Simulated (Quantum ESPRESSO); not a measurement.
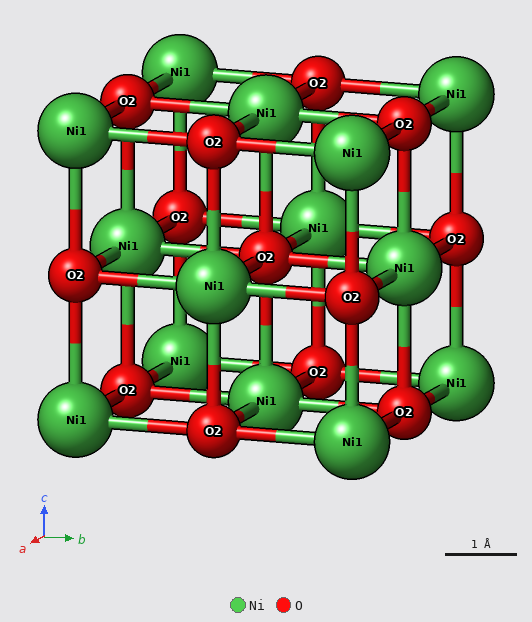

**Figure 1.** The structure as given in the input (ball-and-stick view of the cell 4 times as large as that of the calculation, set on its symmetry axes, seen slightly off an axis; atoms are numbered from 1 in the order of the input).

## Geometry relaxation, with input and output: NiO (part 1 of 3)

NiO (Fm-3m, 2 atoms in the cell), computed with Kohn-Sham DFT of a periodic cell, PBE, SSSP 1.3 efficiency PBE, spin-polarised (Quantum ESPRESSO 7.5).

The structure derives from an entry of the Crystallography Open Database.

## The input
```
&CONTROL
  calculation = 'relax'
  prefix = 'pwscf'
  outdir = './tmp'
  pseudo_dir = './pseudo'
  tprnfor = .true.
  tstress = .true.
  disk_io = 'low'
  nstep = 40
  forc_conv_thr = 0.0004
  etot_conv_thr = 1d-05
/
&SYSTEM
  ibrav = 0
  nat = 2
  ntyp = 2
  ecutwfc = 55
  ecutrho = 440
  nbnd = 22
  occupations = 'smearing'
  smearing = 'fd'
  degauss = 0.00367493
  nspin = 2
  starting_magnetization(1) = 0.0556
  starting_magnetization(2) = 0
/
&ELECTRONS
  conv_thr = 4d-10
  electron_maxstep = 120
  mixing_beta = 0.3
/
&IONS
  ion_dynamics = 'bfgs'
/
ATOMIC_SPECIES
Ni    58.6934 ni_pbe_v1.4.uspp.F.UPF
O     15.9990 O.pbe-n-kjpaw_psl.0.1.UPF
CELL_PARAMETERS bohr
   0.0000000000    3.9520022157    3.9520022157
   3.9520022157    0.0000000000    3.9520022157
   3.9520022157    3.9520022157    0.0000000000
ATOMIC_POSITIONS bohr
Ni     0.0000000000    0.0000000000    0.0000000000
O      3.9520022157    3.9520022157    3.9520022157
K_POINTS automatic
9 9 9 0 0 0
```

Run as:
```bash
OMP_NUM_THREADS=1 mpirun -n 2 pw.x -nk 2 -in pw.in > pw.out
```

## Log
```
This program is part of the open-source Quantum ESPRESSO suite
     for quantum simulation of materials; please cite
         "P. Giannozzi et al., J. Phys.:Condens. Matter 21 395502 (2009);
         "P. Giannozzi et al., J. Phys.:Condens. Matter 29 465901 (2017);
         "P. Giannozzi et al., J. Chem. Phys. 152 154105 (2020);
          URL
     in publications or presentations arising from this work. More details at

     file O.pbe-n-kjpaw_psl.0.1.UPF: wavefunction(s)  2P renormalized
     Message from routine setup:
     using ibrav=0 with symmetry is DISCOURAGED, use correct ibrav instead

     K-points division:     npool     =       2
     Subspace diagonalization in iterative solution of the eigenvalue problem:
     a serial algorithm will be used

     G-vector sticks info
     --------------------
     sticks:   dense  smooth     PW     G-vecs:    dense   smooth      PW
     Sum         955     475    151                19339     6855    1243

     Using Slab Decomposition

     bravais-lattice index     =            0
     lattice parameter (alat)  =       5.5890  a.u.
     unit-cell volume          =     123.4473 (a.u.)^3
     number of atoms/cell      =            2
     number of atomic types    =            2
     number of electrons       =        24.00
     number of Kohn-Sham states=           22
     kinetic-energy cutoff     =      55.0000  Ry
     charge density cutoff     =     440.0000  Ry
     scf convergence threshold =      4.0E-10
     mixing beta               =       0.3000
     number of iterations used =            8  plain     mixing
     energy convergence thresh.=      1.0E-05
     force convergence thresh. =      4.0E-04
     Exchange-correlation= SLA  PW   PBX  PBC
                           (   1   4   3   4   0   0   0)
     nstep                     =           40

     celldm(1)=   5.588975  celldm(2)=   0.000000  celldm(3)=   0.000000
     celldm(4)=   0.000000  celldm(5)=   0.000000  celldm(6)=   0.000000

     crystal axes: (cart. coord. in units of alat)
               a(1) = (   0.000000   0.707107   0.707107 )
               a(2) = (   0.707107   0.000000   0.707107 )
               a(3) = (   0.707107   0.707107   0.000000 )

     reciprocal axes: (cart. coord. in units 2 pi/alat)
               b(1) = ( -0.707107  0.707107  0.707107 )
               b(2) = (  0.707107 -0.707107  0.707107 )
               b(3) = (  0.707107  0.707107 -0.707107 )

     PseudoPot. # 1 for Ni read from file:
     ni_pbe_v1.4.uspp.F.UPF
     Pseudo is Ultrasoft + core correction, Zval = 18.0
     Generated by new atomic code, or converted to UPF format
     Using radial grid of  865 points,  6 beta functions with:
                l(1) =   0
                l(2) =   0
                l(3) =   1
                l(4) =   1
                l(5) =   2
                l(6) =   2
     Q(r) pseudized with 10 coefficients,  rinner =    0.980   0.980   0.980
                                                       0.980   0.980

     PseudoPot. # 2 for O  read from file:
     O.pbe-n-kjpaw_psl.0.1.UPF
     Pseudo is Projector augmented-wave + core cor, Zval =  6.0
     Generated using "atomic" code by A. Dal Corso  v.5.0.99 svn rev. 10869
     Shape of augmentation charge: BESSEL
     Using radial grid of 1095 points,  4 beta functions with:
                l(1) =   0
                l(2) =   0
                l(3) =   1
                l(4) =   1
     Q(r) pseudized with 0 coefficients

     atomic species   valence    mass     pseudopotential
     Ni               18.00    58.69340     Ni( 1.00)
     O                 6.00    15.99900     O ( 1.00)

     Starting magnetic structure
     atomic species   magnetization
     Ni              0.056
     O               0.000

     48 Sym. Ops., with inversion, found

   Cartesian axes

     site n.     atom                  positions (alat units)
         1        Ni     tau(   1) = (   0.0000000   0.0000000   0.0000000  )
         2        O      tau(   2) = (   0.7071068   0.7071068   0.7071068  )

     number of k points=    35  Fermi-Dirac smearing, width (Ry)=  0.0037
                       cart. coord. in units 2pi/alat
        k(    1) = (   0.0000000   0.0000000   0.0000000), wk =   0.0013717
        k(    2) = (   0.0785674   0.0785674  -0.0785674), wk =   0.0109739
        k(    3) = (   0.1571348   0.1571348  -0.1571348), wk =   0.0109739
        k(    4) = (   0.2357023   0.2357023  -0.2357023), wk =   0.0109739
        k(    5) = (   0.3142697   0.3142697  -0.3142697), wk =   0.0109739
        k(    6) = (   0.1571348   0.0000000  -0.0000000), wk =   0.0082305
        k(    7) = (   0.2357023   0.0785674  -0.0785674), wk =   0.0329218
        k(    8) = (   0.3142697   0.1571348  -0.1571348), wk =   0.0329218
        k(    9) = (   0.3928371   0.2357023  -0.2357023), wk =   0.0329218
        k(   10) = (  -0.2357023  -0.3928371   0.3928371), wk =   0.0329218
        k(   11) = (  -0.1571348  -0.3142697   0.3142697), wk =   0.0329218
        k(   12) = (  -0.0785674  -0.2357023   0.2357023), wk =   0.0329218
        k(   13) = (  -0.0000000  -0.1571348   0.1571348), wk =   0.0164609
        k(   14) = (   0.3142697   0.0000000  -0.0000000), wk =   0.0082305
        k(   15) = (   0.3928371   0.0785674  -0.0785674), wk =   0.0329218
        k(   16) = (   0.4714045   0.1571348  -0.1571348), wk =   0.0329218
        k(   17) = (  -0.1571348  -0.4714045   0.4714045), wk =   0.0329218
        k(   18) = (  -0.0785674  -0.3928371   0.3928371), wk =   0.0329218
        k(   19) = (  -0.0000000  -0.3142697   0.3142697), wk =   0.0164609
        k(   20) = (   0.4714045   0.0000000  -0.0000000), wk =   0.0082305
        k(   21) = (   0.5499719   0.0785674  -0.0785674), wk =   0.0329218
        k(   22) = (  -0.0785674  -0.5499719   0.5499719), wk =   0.0329218
        k(   23) = (  -0.0000000  -0.4714045   0.4714045), wk =   0.0164609
        k(   24) = (   0.6285394   0.0000000  -0.0000000), wk =   0.0082305
        k(   25) = (  -0.0000000  -0.6285394   0.6285394), wk =   0.0164609
        k(   26) = (   0.3142697   0.1571348  -0.0000000), wk =   0.0329218
        k(   27) = (   0.3928371   0.2357023  -0.0785674), wk =   0.0658436
        k(   28) = (  -0.2357023  -0.3928371   0.5499719), wk =   0.0658436
        k(   29) = (   0.4714045   0.1571348  -0.0000000), wk =   0.0329218
        k(   30) = (  -0.1571348  -0.4714045   0.6285394), wk =   0.0658436
        k(   31) = (  -0.0785674  -0.3928371   0.5499719), wk =   0.0658436
        k(   32) = (  -0.0000000  -0.3142697   0.4714045), wk =   0.0329218
        k(   33) = (  -0.0785674  -0.5499719   0.7071068), wk =   0.0329218
        k(   34) = (  -0.0000000  -0.4714045   0.6285394), wk =   0.0329218
        k(   35) = (  -0.0785674  -0.3928371   0.7071068), wk =   0.0329218

     Dense  grid:    19339 G-vectors     FFT dimensions: (  40,  40,  40)

     Smooth grid:     6855 G-vectors     FFT dimensions: (  27,  27,  27)

     Check: negative core charge=   -0.000012
     Generating pointlists ...
     new r_m :   0.2917 (alat units)  1.6302 (a.u.) for type    1
     new r_m :   0.2917 (alat units)  1.6302 (a.u.) for type    2

     Initial potential from superposition of free atoms

     starting charge      22.0000, renormalised to      24.0000
     Starting wfcs are   17 randomized atomic wfcs +    5 random wfcs
     Checking if some PAW data can be deallocated...

     Self-consistent Calculation

     iteration #  1     ecut=    55.00 Ry     beta= 0.30
     Davidson diagonalization with overlap
     ethr =  1.00E-02,  avg # of iterations =  6.0

     total energy              =    -374.67504991 Ry
     estimated scf accuracy    <      33.46482307 Ry

     total magnetization       =     0.70 Bohr mag/cell
     absolute magnetization    =     0.70 Bohr mag/cell

     iteration #  2     ecut=    55.00 Ry     beta= 0.30
     Davidson diagonalization with overlap
     ethr =  1.00E-02,  avg # of iterations =  3.0

     total energy              =    -383.81723898 Ry
     estimated scf accuracy    <      12.91711489 Ry

     total magnetization       =     0.06 Bohr mag/cell
     absolute magnetization    =     0.07 Bohr mag/cell

     iteration #  3     ecut=    55.00 Ry     beta= 0.30
     Davidson diagonalization with overlap
     ethr =  1.00E-02,  avg # of iterations =  2.1

     total energy              =    -384.78586669 Ry
     estimated scf accuracy    <       0.38000773 Ry

     total magnetization       =     0.38 Bohr mag/cell
     absolute magnetization    =     0.38 Bohr mag/cell

     iteration #  4     ecut=    55.00 Ry     beta= 0.30
     Davidson diagonalization with overlap
     ethr =  1.58E-03,  avg # of iterations =  1.2

     total energy              =    -384.84701092 Ry
     estimated scf accuracy    <       0.06941910 Ry

     total magnetization       =     0.66 Bohr mag/cell
     absolute magnetization    =     0.66 Bohr mag/cell

     iteration #  5     ecut=    55.00 Ry     beta= 0.30
     Davidson diagonalization with overlap
     ethr =  2.89E-04,  avg # of iterations =  2.1

     total energy              =    -384.86029888 Ry
     estimated scf accuracy    <       0.07478182 Ry

     total magnetization       =     0.53 Bohr mag/cell
     absolute magnetization    =     0.53 Bohr mag/cell

     iteration #  6     ecut=    55.00 Ry     beta= 0.30
     Davidson diagonalization with overlap
     ethr =  2.89E-04,  avg # of iterations =  1.0

     total energy              =    -384.86931776 Ry
     estimated scf accuracy    <       0.00046892 Ry

     total magnetization       =     0.70 Bohr mag/cell
     absolute magnetization    =     0.70 Bohr mag/cell

     iteration #  7     ecut=    55.00 Ry     beta= 0.30
     Davidson diagonalization with overlap
     ethr =  1.95E-06,  avg # of iterations =  4.2

     total energy              =    -384.86926581 Ry
     estimated scf accuracy    <       0.00086480 Ry

     total magnetization       =     0.68 Bohr mag/cell
     absolute magnetization    =     0.68 Bohr mag/cell

     iteration #  8     ecut=    55.00 Ry     beta= 0.30
     Davidson diagonalization with overlap
     ethr =  1.95E-06,  avg # of iterations =  1.0

     total energy              =    -384.86836025 Ry
     estimated scf accuracy    <       0.00053597 Ry

     total magnetization       =     0.67 Bohr mag/cell
     absolute magnetization    =     0.67 Bohr mag/cell

     iteration #  9     ecut=    55.00 Ry     beta= 0.30
     Davidson diagonalization with overlap
     ethr =  1.95E-06,  avg # of iterations =  1.1

     total energy              =    -384.86867335 Ry
     estimated scf accuracy    <       0.00091173 Ry

     total magnetization       =     0.49 Bohr mag/cell
     absolute magnetization    =     0.50 Bohr mag/cell

     iteration # 10     ecut=    55.00 Ry     beta= 0.30
     Davidson diagonalization with overlap
     ethr =  1.95E-06,  avg # of iterations =  1.3

     total energy              =    -384.86634043 Ry
     estimated scf accuracy    <       0.00034498 Ry

     total magnetization       =     0.56 Bohr mag/cell
     absolute magnetization    =     0.56 Bohr mag/cell

     iteration # 11     ecut=    55.00 Ry     beta= 0.30
     Davidson diagonalization with overlap
     ethr =  1.44E-06,  avg # of iterations =  2.0

     total energy              =    -384.86701017 Ry
     estimated scf accuracy    <       0.00001469 Ry

     total magnetization       =     0.23 Bohr mag/cell
     absolute magnetization    =     0.23 Bohr mag/cell

     iteration # 12     ecut=    55.00 Ry     beta= 0.30
     Davidson diagonalization with overlap
     ethr =  6.12E-08,  avg # of iterations =  2.8

     total energy              =    -384.86766405 Ry
     estimated scf accuracy    <       0.00014429 Ry

     total magnetization       =    -0.02 Bohr mag/cell
     absolute magnetization    =     0.02 Bohr mag/cell

     iteration # 13     ecut=    55.00 Ry     beta= 0.30
     Davidson diagonalization with overlap
     ethr =  6.12E-08,  avg # of iterations =  2.7

     total energy              =    -384.86650800 Ry
     estimated scf accuracy    <       0.00024381 Ry

     total magnetization       =    -0.21 Bohr mag/cell
     absolute magnetization    =     0.21 Bohr mag/cell

     iteration # 14     ecut=    55.00 Ry     beta= 0.30
     Davidson diagonalization with overlap
     ethr =  6.12E-08,  avg # of iterations =  3.0

     total energy              =    -384.86179385 Ry
     estimated scf accuracy    <       0.00015361 Ry

     total magnetization       =     0.09 Bohr mag/cell
     absolute magnetization    =     0.09 Bohr mag/cell

     iteration # 15     ecut=    55.00 Ry     beta= 0.30
     Davidson diagonalization with overlap
     ethr =  6.12E-08,  avg # of iterations =  3.2

     total energy              =    -384.86962024 Ry
     estimated scf accuracy    <       0.00130424 Ry

     total magnetization       =     0.73 Bohr mag/cell
     absolute magnetization    =     0.73 Bohr mag/cell

     iteration # 16     ecut=    55.00 Ry     beta= 0.30
     Davidson diagonalization with overlap
     ethr =  6.12E-08,  avg # of iterations =  3.0

     total energy              =    -384.86908989 Ry
     estimated scf accuracy    <       0.00304534 Ry

     total magnetization       =     0.94 Bohr mag/cell
     absolute magnetization    =     0.95 Bohr mag/cell

     iteration # 17     ecut=    55.00 Ry     beta= 0.30
     Davidson diagonalization with overlap
     ethr =  6.12E-08,  avg # of iterations =  2.5

     total energy              =    -384.86371119 Ry
     estimated scf accuracy    <       0.00189011 Ry

     total magnetization       =     0.77 Bohr mag/cell
     absolute magnetization    =     0.77 Bohr mag/cell
```

Timing: the PBE relaxation behind this (2 atoms in its input) took 48 s on 2 MPI ranks of Arm Neoverse V1. The host was shared with other jobs, which can slow a run.
